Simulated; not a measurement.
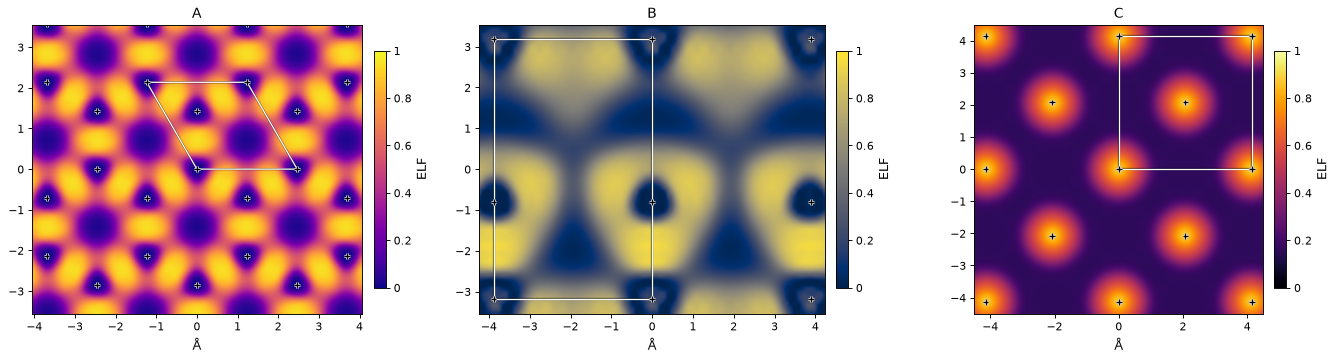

The ELF of 3 systems, each on a plane through atoms (crosses mark nuclei in the plane).

Computed with DFT PBE, scalar-relativistic, plane waves, PAW.

System 1: C, the (001) plane of the conventional cell. Space group P6₃/mmc; a structure from a database of computed crystals, not necessarily the ambient phase.

System 2: Ag, the (010) plane of the conventional cell. Space group Fm-3m; a structure from a database of computed crystals, not necessarily the ambient phase; computed without spin polarisation.

System 3: AlP, the (100) plane of the conventional cell. Space group P6₃mc; a structure from a database of computed crystals, not necessarily the ambient phase.

```xyz
4
Lattice="3.8876 0.0000 0.0000 -1.9438 3.3668 0.0000 0.0000 0.0000 6.3808" Properties=species:S:1:pos:R:3 pbc="T T T"
Al    0.0000    2.2445    0.0003
Al    1.9438    1.1222    3.1907
P     0.0000    2.2445    2.3925
P     1.9438    1.1222    5.5829
```

Match each panel to its system.

Panel A is system 1, C: the plane holds C. C–C (1.42 Å): the ELF peaks at about 0.95 between the atoms. Panel B is system 3, AlP: the plane holds Al and P. Al–P (2.39 Å): the ELF peaks at about 0.95 between the atoms, as expected for a covalent bond. Panel C is system 2, Ag: the plane holds Ag. Ag–Ag (2.93 Å): the ELF is about 0.15 at the midpoint (no localised pair shows between them).

Cost: 3 timed runs behind this (PBE cell relaxation) took 4.8 s to 8.3 min of wall time each, on 2 to 4 threads of various Arm Neoverse and Intel Xeon processors. Launch command of the longest: `dft run input.yaml --threads 4 --pin off --max-ram 12288MiB --backend cpu --events-out ev --progress --plain --runs-dir out`. The hosts were shared, so the times are rough. The program was a development build.
